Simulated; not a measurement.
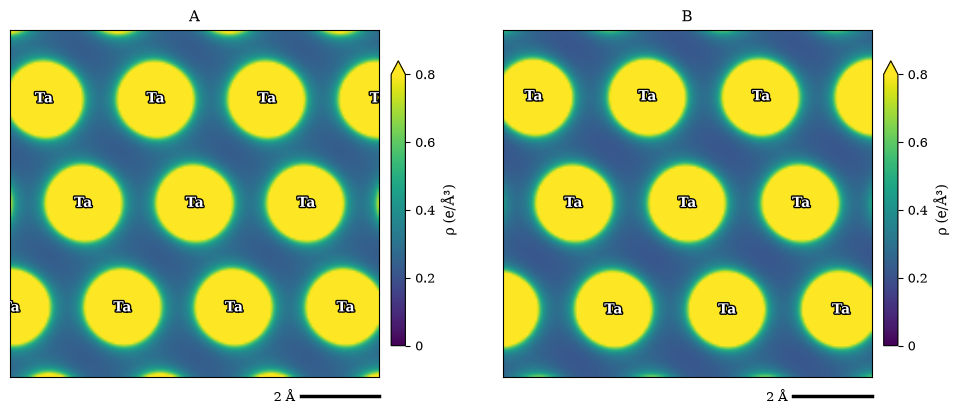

Ta. The valence pseudo-density of two cells that differ in size, on the (001) plane of each (indices in the axes of the calculation cell), at one length scale and on one colour scale: B has 18.7 Å³ an atom and A 17.7.

Level of theory: DFT, PBE, PAW with the program's default frozen-core files, scalar-relativistic.

Core electrons are frozen (PAW), and the valence fields are smoothed inside the atomic spheres.

What changes from the larger cell to the smaller?

From the larger cell to the smaller, the shortest Ta–Ta contact goes from 2.90 to 2.84 Å, and the density at its midpoint from 0.29 to 0.32 e/Å³; the pressure goes from −4.5 to 8 GPa.

Timing: of two timed runs behind this, the shorter took 5.2 s of wall time and the longer 5.5 s, on one thread of Arm Neoverse V2. The hosts were shared with other jobs. The program was a development build.
